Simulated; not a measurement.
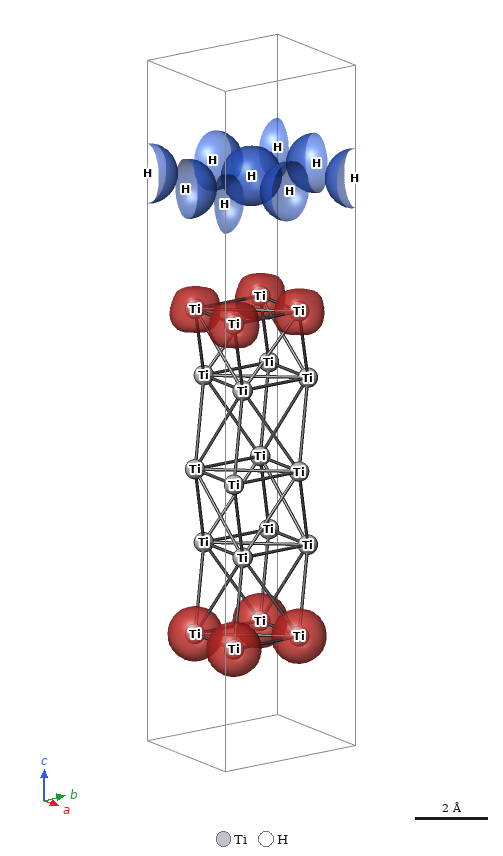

The picture shows: Ti5H (slab). Isosurfaces of the spin density (up minus down) at +0.08 (blue) and −0.08 e/Å³ (red), seen slightly off an axis. Sticks mark near contacts.

A point of a scan over the structure, not its minimum; not relaxed (largest force 0.4 eV/Å); the SCF solution may not be the lowest one; PAW files of the earlier set (soft_1); spin-polarised.

Theory: DFT PBE, scalar-relativistic, plane waves, PAW.

In a PAW calculation such maps are meaningful between the atoms, not at the nuclei.

```cif
data_structure
_symmetry_space_group_name_H-M 'P 1'
_symmetry_Int_Tables_number 1
_cell_length_a 2.9382
_cell_length_b 2.9382
_cell_length_c 26.2117
_cell_angle_alpha 90.000
_cell_angle_beta 90.000
_cell_angle_gamma 120.000
_cell_volume 195.96
loop_
_atom_site_label
_atom_site_type_symbol
_atom_site_fract_x
_atom_site_fract_y
_atom_site_fract_z
_atom_site_occupancy
Ti1 Ti 0.66667 0.33333 0.15260 1
Ti2 Ti 0.33333 0.66667 0.24131 1
Ti3 Ti 0.66667 0.33333 0.33060 1
Ti4 Ti 0.33333 0.66667 0.42195 1
Ti5 Ti 0.66667 0.33333 0.50404 1
H1 H 0.00000 0.00000 0.64405 1
```

**Which atoms carry the moments, and with what signs?**

The largest spin moments sit on Ti: −0.5 μB and −0.6 μB; H: +0.8 μB in one cell of 6 atoms, with smaller moments on other sites: Ti (±0.10 μB): ferrimagnetic (opposed moments on unlike sites) in this solution. The cell of the calculation (6 atoms) carries 0.8 μB of net spin moment.

The PBE single point behind this (6 atoms in its input) took 34 s of wall time on one thread of Intel Xeon 6975P-C (Granite Rapids), with a peak memory of 0.51 GiB. The command was `dft run input.yaml --threads 1 --pin off --max-ram 3072MiB --backend cpu --events-out ev --progress --plain --runs-dir out`. The host was shared, and the program was a development build.
